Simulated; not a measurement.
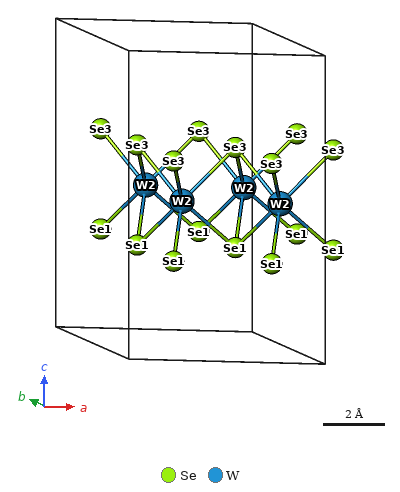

The structure (ball-and-stick view of the 2 × 2 repeat of the cell, with the vacuum cut short, seen slightly off an axis; bonded neighbours outside the cell are drawn too; atoms are numbered from 1 in the order of the input). Near neighbours in the crystal (not all of them lie inside the picture): Se has 3 W at 2.54 Å; W has 6 Se at 2.54 Å.

# Single-point calculation, with input and output: WSe2

WSe2 (slab, 3 atoms in the cell), computed with DFT PBE+D3(BJ), scalar-relativistic, plane waves, PAW, PAW set soft_1, no spin polarisation.

The structure derives from an entry of the Crystallography Open Database. Figures and captions count atoms from 1; the log counts them from 0 in places.

Log:
```
Engine: dft, x86_64-unknown-linux-gnu
Pseudopotentials: kind: paw
Pseudopotential: Se, paw, valence charge 16, recommended cutoff 420 eV (normal), [file]
Pseudopotential: W, paw, valence charge 14, recommended cutoff 420 eV (normal), [file]
Functional definition: PBE
  parameter kappa = 0.804
  parameter beta = 0.06672455060314922
  exchange = pbe_x(kappa = kappa, mu = beta*pi^2/3)
  correlation = pbe_c(beta = beta)
Crystal: 3 atoms, lattice volume = 226.590 Å³
Basis set: ecut = 420 eV, 4497 PW (Γ), exchange–correlation on 48×48×360 points (8 copies of the dense FFT grid, shifted against one another)
Bands: 28, of which v1, the nominal top of the filled ones, is band 23 counted from 1 (22 counted from 0)
Symmetry: 6 space group operations
k-points: 12 of 81 (time reversal used)
Non-local potential: Se, projectors of the file, l = 0: 2, l = 1: 2, l = 2: 3, l = 3: 1
Non-local potential: W, projectors of the file, l = 0: 3, l = 1: 2, l = 2: 2, l = 3: 1
PAW form: soft (Blöchl's): semilocal exchange-correlation on the pseudo side does not see the compensation charge
PAW one-centre angular grid: Se, 590 points (default); XC on 64 Gauss nodes
PAW one-centre angular grid: W, 590 points (default); XC on 64 Gauss nodes
Initial density: superposition of atomic densities (neutral atoms: chi_scale 0, normalization atom)
Initial wavefunctions: pseudopotential atomic-orbital guess
Functional: x = pbe(κ = 0.804, μ = 0.2195149727645171), c = pbe(β = 0.06672455060314922)
iter 1 solved again at ethr=2.36e-3 eV; its pass at ethr=3.10e-3 eV (dr2=1.09e0 eV) is discarded
SCF iter   1: F=—  HF=-21327.076978 eV  |F-HF|=—  |Δ(HF+E_count)|=         —  Δρ=1.77e-2  dr2=1.10e0  ethr=2.36e-3  p=-0.000 e·Å  D=-2.72e-7 V/Å  ΔV_dip=0.00 eV  dr2_dipole=1.09e-10  V_vac-E_F(+/−)=5.62/5.62 eV  ⟨swp⟩=1.0  Hψ=2170  notcnv=0
efield: sawtooth ramp at fractional position 0.7352 (placed from the atoms, in the widest stretch of the axis that holds none; the zero of the levels goes with the place), width 0.0400; the density the first Hamiltonian is built on has a dipole p = -0.000 e·Å; the dipole correction subtracts the counter field D = -2.72e-7 V/Å, which shifts the + side's vacuum level by +0.00 eV against the − side's; the planar-averaged density in the ramp window peaks in size at 6.6e-6 e/Å³
preconditioner: auto → none  [insulator: Δε(μ)=1.595 eV  Ē_g=9.036 eV  σ=0.050 eV  W_gap=1.00  n_scr=16 (ndim 8)  ℏωp=10.5 eV  f_vac=0.707  D(μ)=0.00/eV (n_scr^D=0)  ε∞_Penn≈2.3]
SCF iter   2: F=—  HF=-21326.903621 eV  |F-HF|=—  |Δ(HF+E_count)|=   1.73e-1  Δρ=1.14e-2  dr2=8.50e-1  ethr=2.36e-3  p=-0.000 e·Å  D=-6.86e-6 V/Å  ΔV_dip=0.00 eV  dr2_dipole=1.03e-9  V_vac-E_F(+/−)=3.58/3.58 eV  ⟨swp⟩=3.6  Hψ=770  notcnv=0  defer=6
SCF iter   3: F=—  HF=-21326.920858 eV  |F-HF|=—  |Δ(HF+E_count)|=   1.72e-2  Δρ=1.08e-2  dr2=1.01e0  ethr=1.85e-3  p=-0.000 e·Å  D=-1.95e-5 V/Å  ΔV_dip=0.00 eV  dr2_dipole=7.24e-9  V_vac-E_F(+/−)=5.08/5.08 eV  ⟨swp⟩=3.1  Hψ=538  notcnv=0  defer=12
SCF iter   4: F=—  HF=-21326.780912 eV  |F-HF|=—  |Δ(HF+E_count)|=   1.40e-1  Δρ=3.36e-3  dr2=1.77e-2  ethr=1.85e-3  p=-0.000 e·Å  D=-1.82e-6 V/Å  ΔV_dip=0.00 eV  dr2_dipole=1.29e-11  V_vac-E_F(+/−)=4.32/4.32 eV  ⟨swp⟩=2.1  Hψ=482  notcnv=0  defer=12
SCF iter   5: F=—  HF=-21326.778033 eV  |F-HF|=—  |Δ(HF+E_count)|=   2.88e-3  Δρ=6.92e-4  dr2=8.57e-4  ethr=3.84e-5  p=-0.000 e·Å  D=-4.15e-6 V/Å  ΔV_dip=0.00 eV  dr2_dipole=1.00e-8  V_vac-E_F(+/−)=4.23/4.23 eV  ⟨swp⟩=2.1  Hψ=512  notcnv=0  defer=12
SCF iter   6: F=—  HF=-21326.778052 eV  |F-HF|=—  |Δ(HF+E_count)|=   1.87e-5  Δρ=1.47e-4  dr2=6.58e-5  ethr=1.86e-6  p=0.000 e·Å  D=1.09e-4 V/Å  ΔV_dip=-0.00 eV  dr2_dipole=1.11e-6  V_vac-E_F(+/−)=4.22/4.22 eV  ⟨swp⟩=2.0  Hψ=418  notcnv=0  defer=12
SCF iter   7: F=—  HF=-21326.778001 eV  |F-HF|=—  |Δ(HF+E_count)|=   5.07e-5  Δρ=7.68e-5  dr2=1.38e-4  ethr=1.43e-7  p=-0.001 e·Å  D=-6.25e-4 V/Å  ΔV_dip=0.02 eV  dr2_dipole=3.17e-5  V_vac-E_F(+/−)=4.23/4.21 eV  ⟨swp⟩=2.9  Hψ=646  notcnv=0  defer=12
SCF iter   8: F=—  HF=-21326.777987 eV  |F-HF|=—  |Δ(HF+E_count)|=   1.39e-5  Δρ=3.11e-5  dr2=7.12e-6  ethr=1.43e-7  p=0.000 e·Å  D=1.05e-4 V/Å  ΔV_dip=-0.00 eV  dr2_dipole=9.06e-7  V_vac-E_F(+/−)=4.22/4.22 eV  ⟨swp⟩=2.0  Hψ=381  notcnv=0  defer=12
SCF iter   9: F=—  HF=-21326.777987 eV  |F-HF|=—  |Δ(HF+E_count)|=   7.19e-7  Δρ=9.15e-6  dr2=2.00e-7  ethr=1.55e-8  p=0.000 e·Å  D=1.35e-5 V/Å  ΔV_dip=-0.00 eV  dr2_dipole=1.87e-8  V_vac-E_F(+/−)=4.22/4.22 eV  ⟨swp⟩=2.0  Hψ=364  notcnv=0  defer=12
SCF iter  10: F=-21326.777987 eV  HF=-21326.777987 eV  |F-HF|=7.69e-9  |Δ(HF+E_count)|=   1.82e-8  Δρ=1.74e-6  dr2=1.04e-8  ethr=2.17e-10  p=0.000 e·Å  D=7.23e-6 V/Å  ΔV_dip=-0.00 eV  dr2_dipole=1.54e-9  V_vac-E_F(+/−)=4.22/4.22 eV  ⟨swp⟩=19.0  Hψ=2677  notcnv=0
SCF 1 converged in 10 iterations: F = -21326.777987 eV  dr2 = 1.04e-8
  greatest PAW one-centre occupation: 1.000 electrons in one spin orbital (limit 2), on the Se atom at site 2 (counted from 0), in its partial waves of l = 2
```

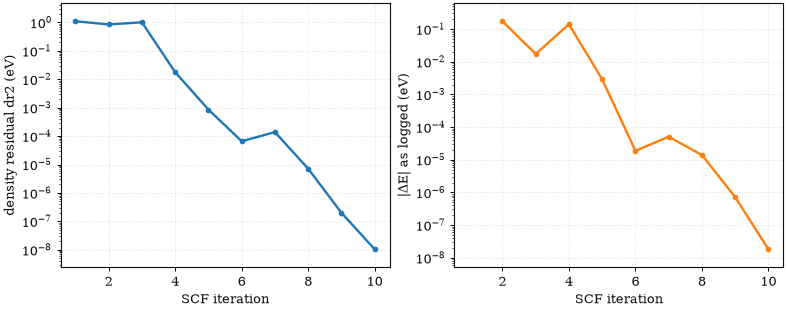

Convergence of the self-consistent field: density residual dr2 and size of the energy change against the SCF iteration. The residual comes down, with one marked jump up, by a factor of about 2, at step 7.

```
SCF converged after 10 iterations
Free energy (F): -21326.777987 eV
Harris-Foulkes:  -21326.777987 eV  (|F-HF|=7.69e-9)
Internal energy: -21326.777987 eV  (E = F + TS)
E sigma→0 (E₀):  -21326.777987 eV
Fermi energy:    0.431455 eV
Dipole field:    D = -0.000042 V/Å  (p = -0.000053 e·Å, saw-weighted, corrected)
Work function:   Φ+ = 4.2204 eV   Φ− = 4.2194 eV
Levels:          The Fermi level and band energies are counted from a zero that moves with the ramp; work functions are not
--- Per-component energies (eV) ---
  E_band       = -1441.682125
  E_kinetic    = 644.193785
  E_local      = -56947.890348  (includes V_loc(G=0)·N_el)
  E_nonlocal   = -733.819093
  E_hartree    = 28273.292631
  E_xc         = -438.525847
  E_vxc        = -413.014204  (∫ρ·V_xc dr)
  E_paw        = -12837.528865  (= ΣΔE_a)
  E_vpaw       = -537.730739  (= ΣTr[D̂ρ^β])
  E_aug_tail   = -0.000619  (compensation charges beyond the density's cutoff)
  E_efield     = 0.000000  (sawtooth field / dipole correction)
  E_vefield    = 0.000000  (∫n·V_field dr)
  E_ewald      = 20714.512663
  E_disp       = -1.012294  (pairwise vdW)
  E_smearing   = -0.000000  (= −TS)
  E_closure    = -0.000000  (closes the sum)
  Σ components = -21326.777987   (vs F -21326.777987, Δ=0.00e0)
--- Forces (eV/Å), atoms counted from 1 ---
  atom   1  Se     0.00000000    -0.00000000    -0.00000136
  atom   2  W     -0.00000000     0.00000000     0.00002049
  atom   3  Se    -0.00000000    -0.00000000     0.00000841
  max |Σ_I F_I| component: 2.75e-5 eV/Å
--- Band table (eV; the first three rows and the last of 12) ---
  k-point 0: bands = ["-74.3921", "-47.9498", "-47.9498", "-47.9493", "-47.9493", "-47.9177", "-47.9177", "-47.9166", "-47.9166", "-47.9048", "-47.9028", "-38.6497", "-38.5115", "-38.5115", "-15.2180", "-13.9789", "-6.6508", "-2.7034", "-2.7034", "-2.6690", "-1.5730", "-1.5730", "-0.8319", "2.5859", "2.5859", "2.7374", "2.7374", "3.8522"]
  k-point 1: bands = ["-74.3909", "-47.9498", "-47.9494", "-47.9493", "-47.9488", "-47.9178", "-47.9178", "-47.9169", "-47.9166", "-47.9046", "-47.9026", "-38.6440", "-38.5395", "-38.5180", "-15.0327", "-13.8842", "-6.4123", "-3.2436", "-3.0312", "-2.5240", "-1.8754", "-1.5880", "-0.8850", "2.0484", "2.2354", "2.5088", "2.8881", "4.3178"]
  k-point 2: bands = ["-74.3879", "-47.9496", "-47.9495", "-47.9479", "-47.9475", "-47.9180", "-47.9180", "-47.9177", "-47.9168", "-47.9040", "-47.9019", "-38.6296", "-38.6098", "-38.5344", "-14.5213", "-13.6247", "-5.8115", "-4.3821", "-3.8248", "-2.4849", "-2.0653", "-1.9904", "-1.2459", "1.5004", "2.0973", "2.2669", "3.4417", "4.9683"]
  k-point 11: bands = ["-74.3805", "-47.9480", "-47.9468", "-47.9468", "-47.9466", "-47.9196", "-47.9188", "-47.9178", "-47.9177", "-47.9026", "-47.9003", "-38.6881", "-38.6625", "-38.5949", "-12.8996", "-12.8113", "-5.8079", "-5.6878", "-4.7899", "-4.1500", "-3.7384", "-2.8098", "-0.4050", "1.2679", "2.3713", "3.1219", "4.5960", "5.3492"]
```

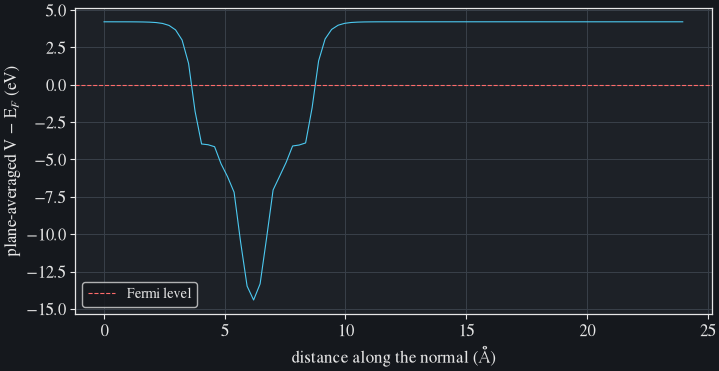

Plane average of the electrostatic potential energy of an electron across the cell, from the Fermi level. The vacuum level lies 4.22 eV above the Fermi level.

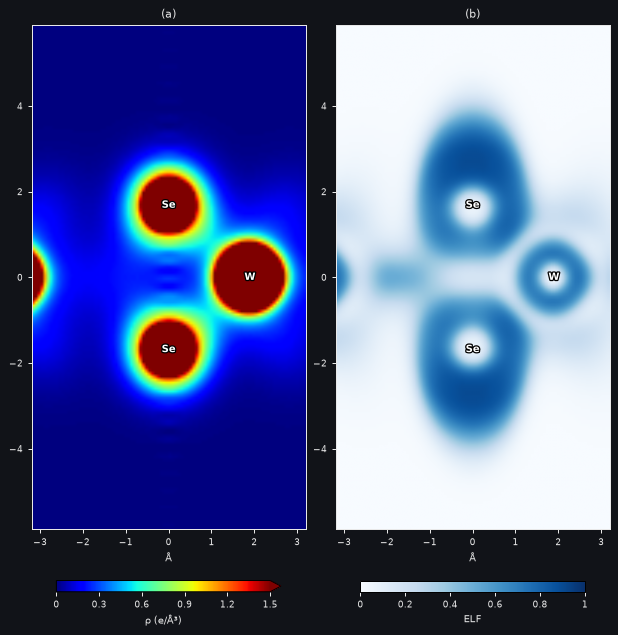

(a) valence electron density; (b) ELF on the (110) plane of the calculation cell, a cut from vacuum to vacuum. The section cuts through Se and W sites. W–Se (2.54 Å): the density is about 0.55 e/Å³ at the midpoint; the ELF is about 0.55 at the midpoint. The density dies away to nearly zero in the vacuum. The strong features right at W lie inside the PAW spheres (semicore, d or f shells) and say nothing about bonding. In a PAW calculation such maps are meaningful between the atoms, not at the nuclei.

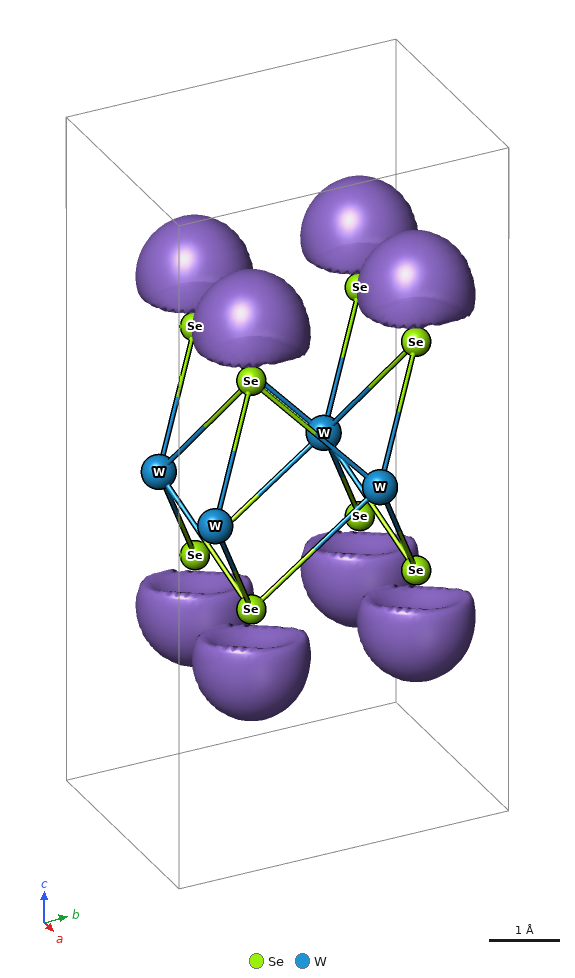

Isosurface of the ELF at 0.8 (purple), seen slightly off an axis. Core shells and regions of very low density are left out. Sticks mark near contacts. Counts are for one cell; the picture repeats the cell along the surface.  Values along some short contacts: W–Se (2.54 Å): the ELF is about 0.55 at the midpoint.

This output came from the following input.

The input:
```yaml
crystal:
  lattice:
    - [3.2854929596, 0.0, 0.0]
    - [-1.6427464798, 2.8453203669, 0.0]
    - [0.0, 0.0, 24.2386467078]
  atoms:
    - { symbol: Se, position: [0.3333333333, 0.6666666667, 0.1856539292] }
    - { symbol: W, position: [0.6666666667, 0.3333333333, 0.2551570536] }
    - { symbol: Se, position: [0.3333333333, 0.6666666667, 0.324660178] }
basis:
  ecutwfc: 420
kpoints:
  mp_grid: { grid: [9, 9, 1] }
hamiltonian:
  xc: pbe
  pseudopotentials: { kind: paw, paw: { folder: soft_1 } }
  dispersion: d3bj
scf:
  occupations: { method: gaussian, width: 0.05 }
output:
  forces: true
  eigenvalues: true
  write_density: true
  write_potential: true
  elf: true
  volumetric_format: npy
efield:
  axis: 3
  dipole_correction: true
  ramp_width: 0.04
```

Run as:
```bash
dft run input.yaml --threads 1 --pin off --max-ram 3072MiB --backend cpu --events-out ev --progress --plain --runs-dir out
```

Summary:

- outcome: converged
- electrons treated: 46
- free energy: −21326.7780 eV
- vacuum level above the Fermi level, top face: 4.22 eV
- vacuum level above the Fermi level, bottom face: 4.22 eV
- Fermi energy: 0.431 eV
- gap on the k-point mesh: 1.67 eV
- vacuum level above the Fermi level (upper face): 4.22 eV
- largest force (length of the vector): under 0.001 eV/Å
- hardware: 1 thread of AMD EPYC (Zen 3), 32 GiB of memory available, shared host
- wall time: 9.6 s
- peak memory: 0.47 GiB

Notes:

Spin–orbit coupling is left out, which matters for W.
